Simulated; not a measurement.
Start from this file.

```
CELL_PARAMETERS angstrom
7.45954 0.00000 0.00000
0.00000 6.52026 0.00000
0.00000 0.00000 8.91300
ATOMIC_POSITIONS crystal
Al 0.31901 0.00000 0.00000
Al 0.68099 0.00000 0.50000
Al 0.68099 0.00000 0.00000
Al 0.31901 0.00000 0.50000
Al 0.50000 0.64280 0.09841
Al 0.50000 0.35720 0.59841
Al 0.50000 0.64280 0.40159
Al 0.50000 0.35720 0.90159
Al 0.31914 0.29809 0.25000
Al 0.68086 0.70191 0.75000
Al 0.68086 0.29809 0.25000
Al 0.31914 0.70191 0.75000
Ru 0.50000 0.96497 0.25000
Ru 0.50000 0.03503 0.75000
Al 0.81901 0.50000 0.00000
Al 0.18099 0.50000 0.50000
Al 0.18099 0.50000 0.00000
Al 0.81901 0.50000 0.50000
Al 0.00000 0.14280 0.09841
Al 0.00000 0.85720 0.59841
Al 0.00000 0.14280 0.40159
Al 0.00000 0.85720 0.90159
Al 0.81914 0.79809 0.25000
Al 0.18086 0.20191 0.75000
Al 0.18086 0.79809 0.25000
Al 0.81914 0.20191 0.75000
Ru 0.00000 0.46497 0.25000
Ru 0.00000 0.53503 0.75000
```

Question: Describe what this structure looks like.

Answer: The formula is Al6Ru. Space group Cmcm (No. 63), lattice base-centred orthorhombic. Atoms per cell: 28 (24 Al, 4 Ru). Taking every contact within bonding distance, one finds Al 11 and Ru 10.

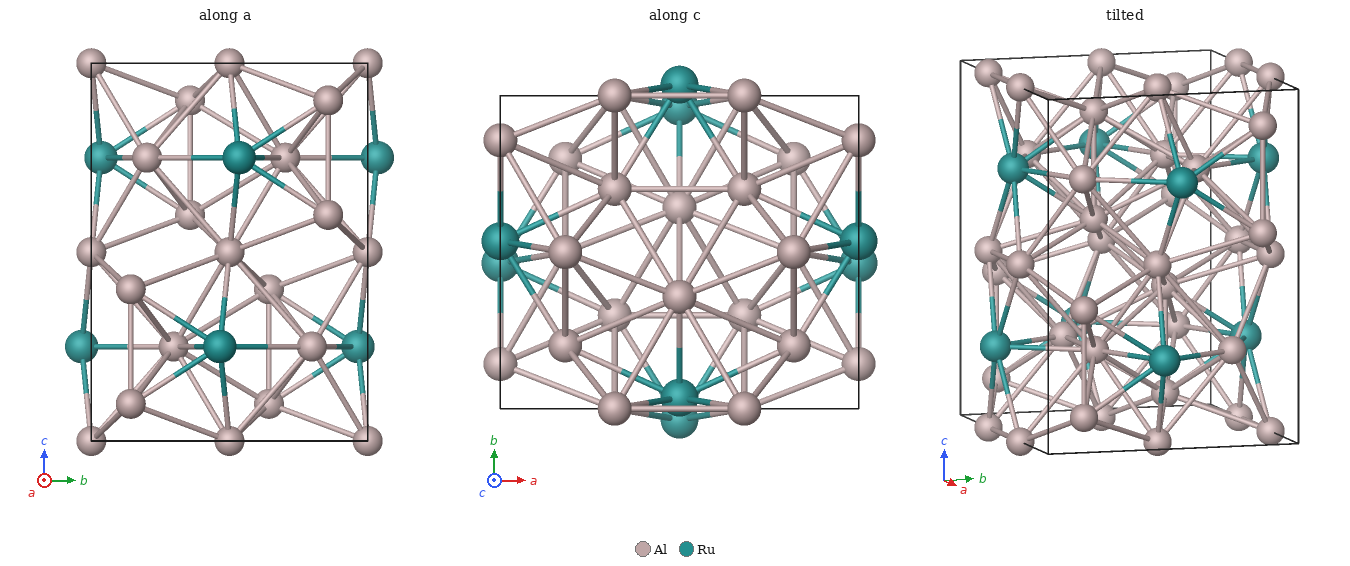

Crystal structure, ball-and-stick style, seen along the a axis, along the c axis and slightly off an axis. Lines trace the edges of the conventional unit cell. Colours: aluminium light grey, ruthenium teal.

The structure comes from a structure listed in the Materials Project. Earlier steps of the study may have refined or changed the cell and positions. The program was used for an electronic-structure calculation on it.

Time and hardware: a run of the calculation behind this (14 atoms in its input) took 16 s of wall time on one thread of Intel Xeon 6975P-C (Granite Rapids), with a peak memory of 0.67 GiB. The command was `dft run input.yaml --threads 1 --pin off --max-ram 2560MiB --backend cpu --events-out ev --progress --plain --runs-dir out`. The host was shared with other jobs. The program was a development build.
